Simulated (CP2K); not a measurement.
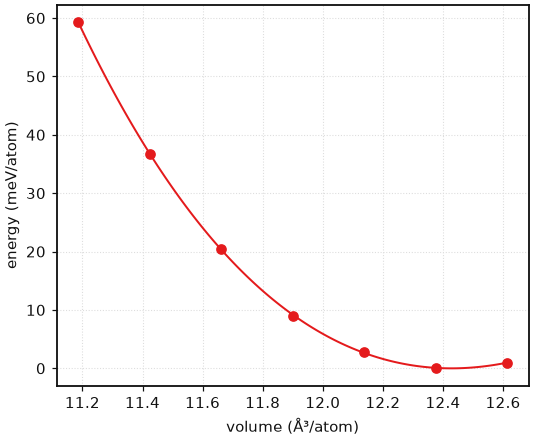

The plot gives the computed energy against volume.

How it was computed, with CP2K 2026.2: DFT in Gaussian orbitals with a plane-wave density, no spin polarisation; energies at scaled volumes of the given cell, shape and fractions fixed, counted from the fit's minimum, third-order Birch-Murnaghan fit. Level: PBE.

Question: For which of these solids was it computed?
A. TlCl, Pm-3m (No. 221)
B. YCuO₂, R-3m (No. 166)
C. CsBr, Fm-3m (No. 225)
D. ZnO, P6_3mc (No. 186)

Answer: D, ZnO: energy from 0.04 meV/atom to 59.31 meV/atom, V0 12.43 Å³/atom, B0 118 GPa. The others give: CsBr, energy from 0.11 meV/atom to 22.57 meV/atom, V0 51.58 Å³/atom, B0 10 GPa; YCuO₂, energy from 0.42 meV/atom to 51.38 meV/atom, V0 15.75 Å³/atom, B0 121 GPa; TlCl, energy from 0.00 meV/atom to 33.05 meV/atom, V0 29.84 Å³/atom, B0 22 GPa.

For TlCl, limits of the calculation: the fit and the printed pressures may not fully agree, or the minimum may lie near the end of the range; spin-orbit coupling left out, heavy elements.

For YCuO₂, limits of the calculation: the atomic fractions, and in a volume scan the shape, are frozen while scaling, which makes layered, chain and framework solids too stiff.

For ZnO, limits of the calculation: the atomic fractions, and in a volume scan the shape, are frozen while scaling, which makes layered, chain and framework solids too stiff.

Cost: 4 timed runs behind this (PBE equation of state; inputs of 2 to 4 atoms) needed 2.4 to 35 min of wall time each, on one thread of Arm Neoverse V1 or Arm Neoverse V2. The hosts were shared with other jobs.
